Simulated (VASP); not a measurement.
**C: 7 runs along one coordinate**

System: C (Cmmm, 8 atoms in the cell).
Method: Kohn-Sham DFT of a periodic cell, PBE, VASP PAW PBE potentials, recommended, no spin polarisation (VASP 6.6.1).

The 7 runs differ only in the geometry, by an even scaling of the cell at fixed fractional positions. The structure derives from a Materials Project entry.

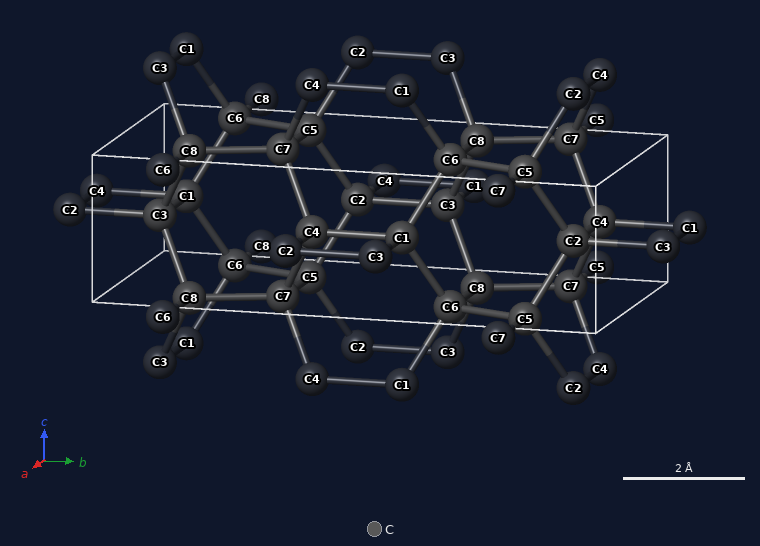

Figure 1. The structure of run 4 (ball-and-stick view of the cell 2 times as large as that of the calculation, set on its symmetry axes, seen slightly off an axis; neighbours outside the cell are drawn fainter; atoms are numbered from 1 in the order of the input).

**INCAR of run 4**
```
ALGO = Normal ; EDIFF = 1E-7
ENCUT = 520 ; GGA = PE
ISIF = 2 ; ISMEAR = -1
LASPH = T ; LCHARG = F
LREAL = F ; LWAVE = F
NBANDS = 26 ; NELM = 60
PREC = Accurate ; SIGMA = 0.05
```

**KPOINTS of run 4**
```
k-points
0
Gamma
  7 7 11
```

**POSCAR of run 4**
```
C
1.0
    2.1152112750     -4.3593114900      0.0000000000
    2.1152112750      4.3593114900      0.0000000000
    0.0000000000      0.0000000000      2.4995961300
C
8
Direct
    0.2263750000      0.4047290900      0.5000000000
    0.7736250000      0.5952709100      0.5000000000
    0.5952709100      0.7736250000      0.5000000000
    0.4047290900      0.2263750000      0.5000000000
    0.9813907600      0.6482151200      0.0000000000
    0.0186092400      0.3517848800      0.0000000000
    0.3517848800      0.0186092400      0.0000000000
    0.6482151200      0.9813907600      0.0000000000
```

Command:
```bash
cat potpaw_PBE.64/C/POTCAR > POTCAR
mpirun -np 1 vasp_std > vasp.out
```

Run 3 has the same physical settings and fractional positions; its lattice vectors (Å) are:
```
   2.101015   -4.330053    0.000000
   2.101015    4.330053    0.000000
   0.000000    0.000000    2.482820
```

**Results, with one run withheld**

| run | volume per atom (Å³) | free energy per atom, from the lowest run given (meV) | pressure (GPa) | gap on the mesh (eV) |
| --- | --- | --- | --- | --- |
| 1 | 5.416 | 51.66 | 38.69 | 3.33 |
| 2 | 5.532 | 27.78 | 27.40 | 3.39 |
| 3 | 5.647 | ? | ? | ? |
| 4 | 5.762 | 2.61 | 7.74 | 3.50 |
| 5 | 5.877 | 0.00 | −0.81 | 3.55 |
| 6 | 5.993 | 3.27 | −8.60 | 3.59 |
| 7 | 6.108 | 11.90 | −15.69 | 3.63 |

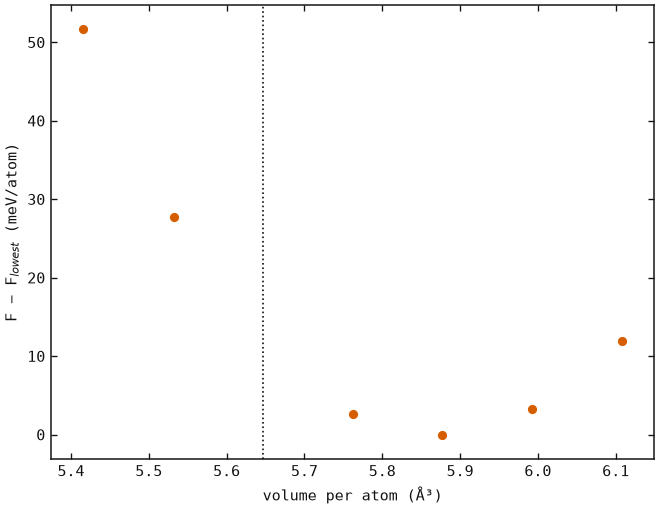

Figure 2. Free energy per atom of the runs given; the dotted line marks run 3.

What should run 3 give?

A cubic polynomial in V^(−2/3) (the Birch–Murnaghan form), fitted to the 6 runs given, misses them by at most 0.03 meV per atom. With x = V^(−2/3) − 0.31075 Å⁻², it reads F = 2.1321 + 1253.4 x + 1.8137e+05 x² − 1.7976e+05 x³ (meV per atom). At run 3 it gives 11.71 meV per atom, and the run itself gives 11.66. The slope of the fit gives a pressure −dF/dV of 17.35 GPa there, and the run prints 17.11 GPa. The two needn't agree exactly: the fit is approximate, and the printed stress carries an error of its own. The fit has its minimum at 5.870 Å³ per atom, where V d²F/dV² gives 420 GPa. Cell shape and fractional positions are held, so this is the stiffness under even scaling; the relaxed bulk modulus wasn't computed. The gap on the mesh goes, without turning, from 3.33 eV in run 1 to 3.63 eV in run 7; run 3 has 3.45 eV. These are gaps of this functional on this mesh, which can miss the band edges; they aren't the measured gap.

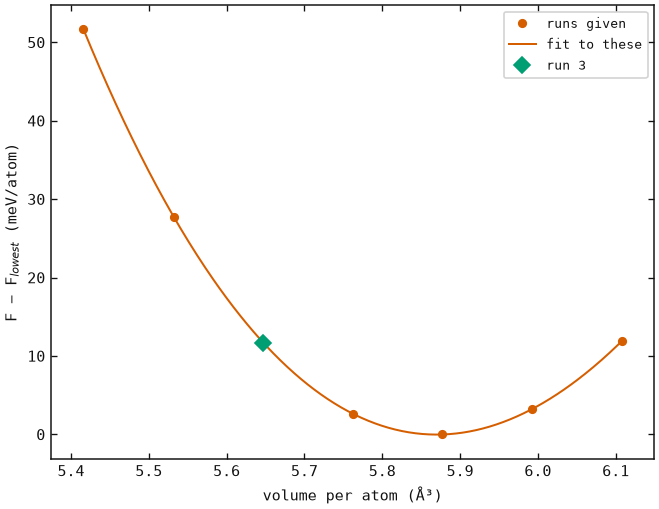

Figure 3. The fit and the withheld run.

**OSZICAR and lines of OUTCAR (run 3)**
```
N       E                     dE             d eps       ncg     rms          rms(c)
DAV:   1     0.738109769182E+02    0.73811E+02   -0.16804E+04  4992   0.120E+03
DAV:   2    -0.689841514201E+02   -0.14280E+03   -0.13332E+03  6632   0.237E+02
DAV:   3    -0.744783732192E+02   -0.54942E+01   -0.54453E+01  6768   0.410E+01
DAV:   4    -0.745287226836E+02   -0.50349E-01   -0.50266E-01  6328   0.437E+00
DAV:   5    -0.745295912574E+02   -0.86857E-03   -0.86791E-03  6768   0.525E-01    0.115E+01
DAV:   6    -0.723338313098E+02    0.21958E+01   -0.14623E+00  5548   0.658E+00    0.684E+00
DAV:   7    -0.716086327151E+02    0.72520E+00   -0.16428E+00  5876   0.712E+00    0.166E+00
DAV:   8    -0.716151678000E+02   -0.65351E-02   -0.39898E-02  6446   0.118E+00    0.383E-01
DAV:   9    -0.716157442859E+02   -0.57649E-03   -0.28723E-03  6238   0.344E-01    0.469E-02
DAV:  10    -0.716158223304E+02   -0.78045E-04   -0.18963E-04  6470   0.887E-02    0.241E-02
DAV:  11    -0.716158484653E+02   -0.26135E-04   -0.20861E-05  5946   0.315E-02    0.831E-03
DAV:  12    -0.716158536806E+02   -0.52153E-05   -0.42792E-06  6024   0.142E-02    0.164E-03
DAV:  13    -0.716158537856E+02   -0.10498E-06   -0.32789E-07  6172   0.399E-03    0.671E-04
DAV:  14    -0.716158537963E+02   -0.10669E-07   -0.28505E-08  3266   0.110E-03
   1 F= -.71615854E+02 E0= -.71615854E+02  d E =-.360039E-10
[... from OUTCAR:]
  free energy    TOTEN  =       -71.61585380 eV
  energy without entropy =      -71.61585380  energy(sigma->0) =      -71.61585380
 E-fermi :  10.8297     XC(G=0): -13.2131     alpha+bet :-17.7485
  free  energy   TOTEN  =       -71.6158537963 eV
  energy  without entropy=      -71.6158537962  energy(sigma->0) =      -71.61585380
```

Wall time of the runs with 8 atoms in the input: PBE single point, 65 s; PBE equation of state (6 runs), 78 s to 1.7 min each. They ran on one MPI rank of Intel Xeon Platinum 8375C (Ice Lake). This isn't a like-for-like benchmark. The hosts were shared, so the times are rough.
